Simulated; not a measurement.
## Cd₂₇Te₂₆H (charge +1): field-gradient calculation (part 3 of 3)

The same run, continued: Cd₂₇Te₂₆H (defect cell, 54 atoms in the cell, total charge +1); DFT, PBE, plane waves, PAW, no spin polarisation; cutoff 420 eV, 2×2×2 k-mesh, Fermi–Dirac smearing of 0.01 eV. The structure derives from an entry of the Crystallography Open Database. Some settings of this run were made unusual or wrong on purpose.

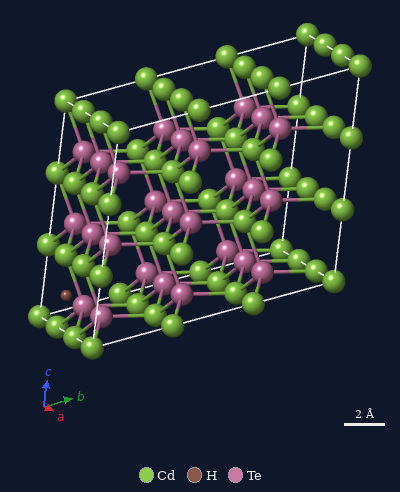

The input geometry (ball-and-stick view of the cell of the calculation, seen slightly off an axis). An atom can appear more than once, as a periodic image.

**What the run reported**

```json
{"quantity": "outcome", "value": "converged"}
{"quantity": "electrons treated", "value": "956"}
{"quantity": "free energy", "value": "−404393.2495 eV"}
{"quantity": "Fermi energy", "value": "8.179 eV"}
{"quantity": "gap on the k-point mesh", "value": "1.02 eV"}
{"quantity": "pressure", "value": "3.76 GPa"}
{"quantity": "field gradient V_zz (10²¹ V/m²)", "value": "Cd 14.75, Cd 14.75, Cd −1.03, Cd 14.75, Cd −0.49, Cd −0.49, Cd −1.03, Cd −0.49 (the first 8 of 54 sites)"}
{"quantity": "largest force (length of the vector)", "value": "0.331 eV/Å"}
{"quantity": "hardware", "value": "4 threads of Arm Neoverse V1, 24 GiB of memory available, shared host"}
{"quantity": "wall time", "value": "3.6 min (CPU time 14 min)"}
{"quantity": "peak memory", "value": "5.9 GiB"}
```

**Remarks**

A setting was made wrong on purpose: an extremely tight threshold (`scf.convergence.dr2_threshold`). The threshold was met all the same, at the cost of more iterations. Notes on the run: the field gradients leave out spin–orbit coupling. The cell is charged and computed with a neutralising background, so its energy and pressure depend on the cell and aren't those of a real crystal.
